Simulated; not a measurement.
# SiO$_{2}$: what the fields show

```yaml
crystal:
  lattice:
    - [5.23870, 0.00000, 0.00000]
    - [0.00000, 7.43307, 0.00000]
    - [0.00000, 0.00000, 8.12734]
  atoms:
    - { symbol: Si, position: [0.25000, 0.21168, 0.10496] }
    - { symbol: Si, position: [0.75000, 0.78832, 0.89504] }
    - { symbol: Si, position: [0.75000, 0.21168, 0.89504] }
    - { symbol: Si, position: [0.25000, 0.78832, 0.10496] }
    - { symbol: Si, position: [0.25000, 0.50000, 0.38678] }
    - { symbol: Si, position: [0.75000, 0.50000, 0.61322] }
    - { symbol: O, position: [0.00000, 0.26373, 0.00000] }
    - { symbol: O, position: [0.50000, 0.73627, 0.00000] }
    - { symbol: O, position: [0.00000, 0.73627, 0.00000] }
    - { symbol: O, position: [0.50000, 0.26373, 0.00000] }
    - { symbol: O, position: [0.25000, 0.00000, 0.14737] }
    - { symbol: O, position: [0.75000, 0.00000, 0.85263] }
    - { symbol: O, position: [0.25000, 0.32143, 0.27463] }
    - { symbol: O, position: [0.75000, 0.67857, 0.72537] }
    - { symbol: O, position: [0.75000, 0.32143, 0.72537] }
    - { symbol: O, position: [0.25000, 0.67857, 0.27463] }
    - { symbol: O, position: [0.50000, 0.50000, 0.50000] }
    - { symbol: O, position: [0.00000, 0.50000, 0.50000] }
```

Space group Pmma; a cell that goes back to a database of computed crystals (as listed there, or changed since), not necessarily the ambient phase.

Level of theory: DFT r2SCAN, scalar-relativistic, plane waves, PAW.

Core electrons are frozen (PAW), and the valence fields are smoothed inside the atomic spheres.

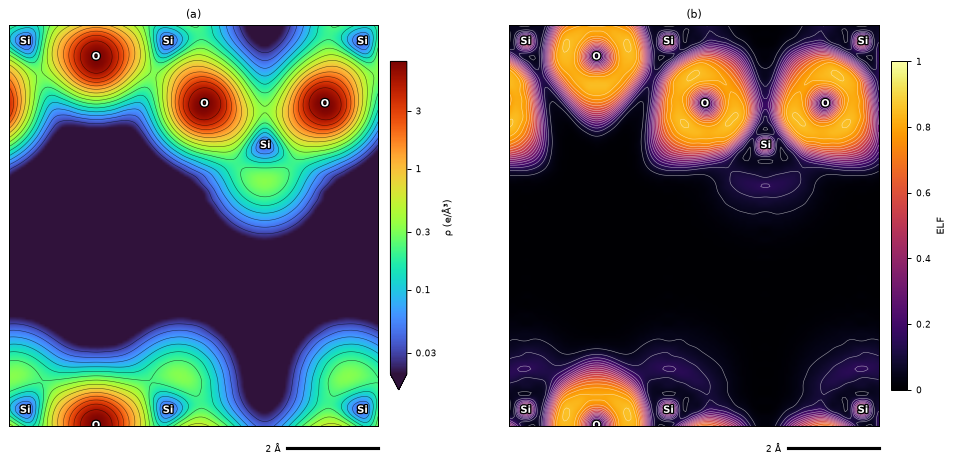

Figure 1. (a) valence charge density (pseudo); (b) electron localisation function on the (100) plane of the conventional cell.

> What does the map show?

The section cuts through Si and O sites. Si–O (1.61 Å): ρ at the midpoint is about 1.3 e/Å³; the ELF peaks at about 0.85 between the atoms: a polar covalent bond. The density dies away to nearly zero in the voids. The ELF also peaks beside O, away from the bonds: lone-pair regions.

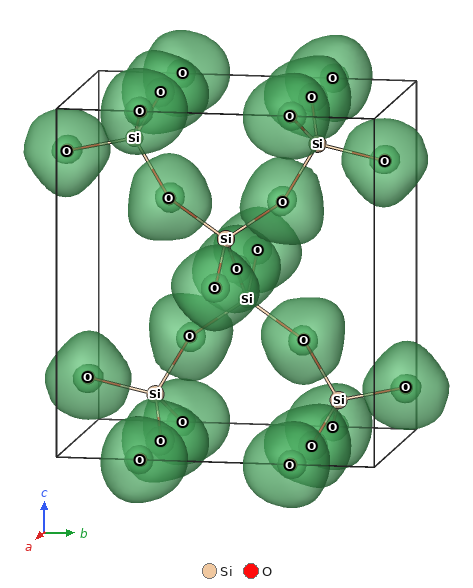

Figure 2. Isosurface of the electron localisation function at 0.65 (green), seen slightly off an axis. Core shells and regions of very low density are left out. Sticks mark near contacts.

> Describe the localisation domains.

The surface consists of ten regions on O in which the atom's valence shell and bonds are merged and two regions wrapped around O (the valence shell of each), counted in one cell of 18 atoms. Regions shared between cells count once.


Si–O (1.60 Å): the ELF peaks at about 0.85 between the atoms (a short, strongly polar bond).

> Does the calculation make it a metal, or give it a gap?

It is gapped, with a Kohn–Sham gap of 6.2 eV on the k-point mesh, an upper bound to the gap of this method.

The r2SCAN single point behind this (18 atoms in its input) took 2.5 min on 4 threads of Intel Xeon Platinum 8175M (Skylake/Cascade Lake), with a peak memory of 3.1 GiB. Command: `dft run input.yaml --threads 4 --pin off --max-ram 10240MiB --backend cpu --events-out ev --progress --plain --runs-dir out`. The host was shared, so the time is rough. The program was a development build.
